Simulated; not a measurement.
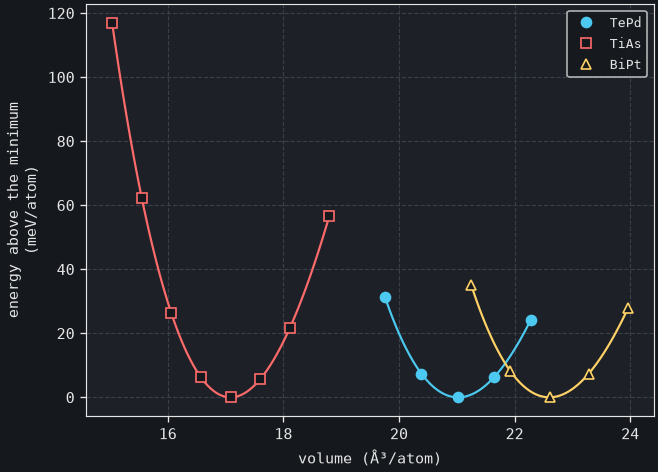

Computed with an electronic-structure code: third-order Birch-Murnaghan fit to density functional energies at scaled volumes of the given relaxed cell, shape and atoms relaxed at each volume (as far as symmetry leaves them free); energies count from the fitted minimum; plane waves with PAW datasets, Γ-centred k mesh. Level: PBEsol, no spin polarisation.

```json
{"setting": "wave cutoff", "value": "420 eV"}
{"setting": "k mesh", "value": "12×12×8"}
{"setting": "occupations", "value": "Gaussian"}
{"setting": "smearing width", "value": "0.1 eV"}
```

Figure. Energy above the minimum against volume, with one curve for each compound, for BiPt, TePd and TiAs (all in space group P6_3/mmc (No. 194)).

The fitted equilibrium volumes, smallest first, are TiAs 17.09, TePd 21.02, BiPt 22.60 Å³/atom. The fitted bulk moduli, smallest first, are TePd 116, BiPt 123, TiAs 124 GPa.

Timing: 18 of the runs behind this (inputs of 4 atoms) took 21 s to 2 min of wall time each (median 60 s), on 1 to 2 threads of various AMD EPYC, Arm Neoverse and Intel Xeon processors. The hosts were shared, so the times are rough. The program was a development build.
